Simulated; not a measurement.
System: C, space group P6_3/mmc, 12 atoms in the cell.

```cif
data_structure
_symmetry_space_group_name_H-M 'P 1'
_symmetry_Int_Tables_number 1
_cell_length_a 2.5221
_cell_length_b 2.5221
_cell_length_c 12.3557
_cell_angle_alpha 90.000
_cell_angle_beta 90.000
_cell_angle_gamma 120.000
_cell_volume 68.06
loop_
_atom_site_label
_atom_site_type_symbol
_atom_site_fract_x
_atom_site_fract_y
_atom_site_fract_z
_atom_site_occupancy
C1 C 0.66667 0.33333 0.35417 1
C2 C 0.33333 0.66667 0.85417 1
C3 C 0.66667 0.33333 0.14583 1
C4 C 0.33333 0.66667 0.64583 1
C5 C 0.66667 0.33333 0.47917 1
C6 C 0.33333 0.66667 0.97917 1
C7 C 0.66667 0.33333 0.02083 1
C8 C 0.33333 0.66667 0.52083 1
C9 C 0.00000 0.00000 0.81250 1
C10 C 0.00000 0.00000 0.31250 1
C11 C 0.00000 0.00000 0.68750 1
C12 C 0.00000 0.00000 0.18750 1
```

Computed with an electronic-structure code: PBE, built-in PAW, no spin polarisation, no spin-orbit coupling, 12×12×3 k mesh, 420 eV cutoff, Fermi-Dirac smearing of 0.05 eV.

Predict the main features of the band structure and density of states. The path is Γ–M–K–Γ–A–L–H–A|L–M|K–H.

The bands leave a gap. The gap along this path is 4.37 eV and indirect, from the valence-band top at Γ to the conduction-band bottom between Γ and M; the smallest direct gap is 5.31 eV, at Γ. Two bands meet at the valence-band top at Γ: it is doubly degenerate (spin aside). The next level lies only 0.15 eV lower. The top valence band spans 4.8 eV and the lowest conduction band 1.9 eV. The direct gaps are 5.31 eV at Γ, 7.94 eV at L and 6.03 eV at A.

LDA, GGA and most meta-GGA functionals understate gaps. This is a hexagonal form of diamond, not graphite.

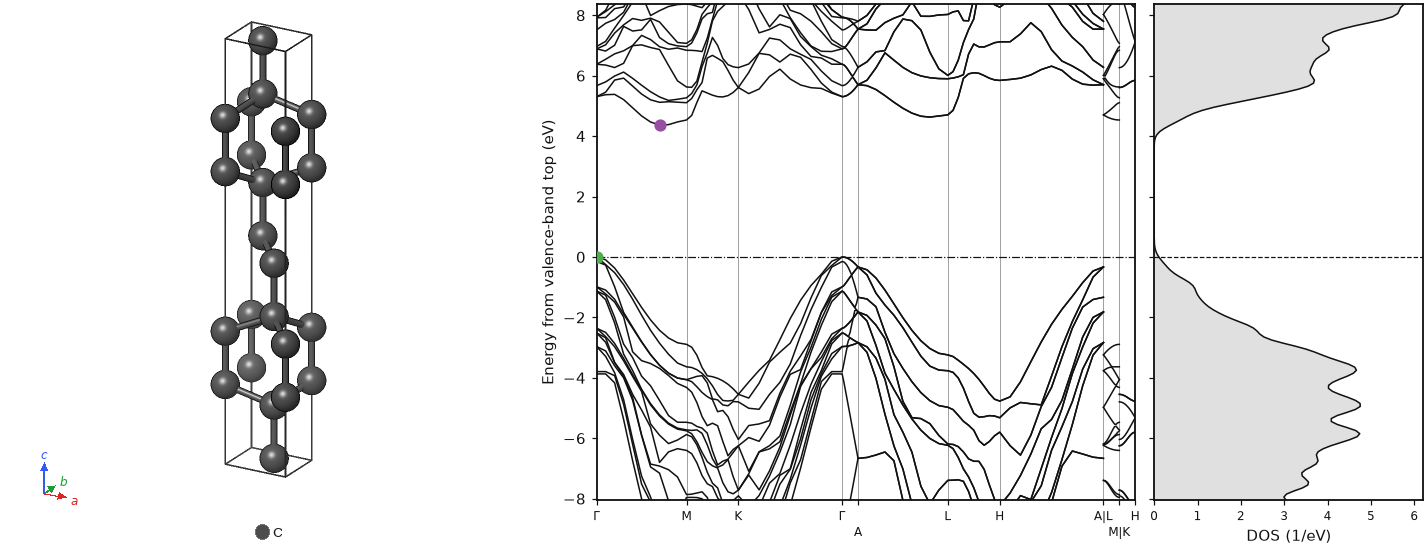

Band structure and density of states, beside the structure. Energies are counted from the top of the valence band. The DOS curve is built from the levels of the k mesh with Gaussians 0.55 eV wide, which also blur the band edges; ripples of that width can come from the mesh.

A run of the PBE band structure behind this (12 atoms in its input) took 7.4 s (wall time) on 4 threads of Arm Neoverse V1, with a peak memory of 0.43 GiB. Launch command: `dft run input.yaml --threads 4 --pin off --max-ram 11264MiB --backend cpu --events-out ev --progress --plain --runs-dir out`. The host was shared, so the time is rough. The program was a development build.
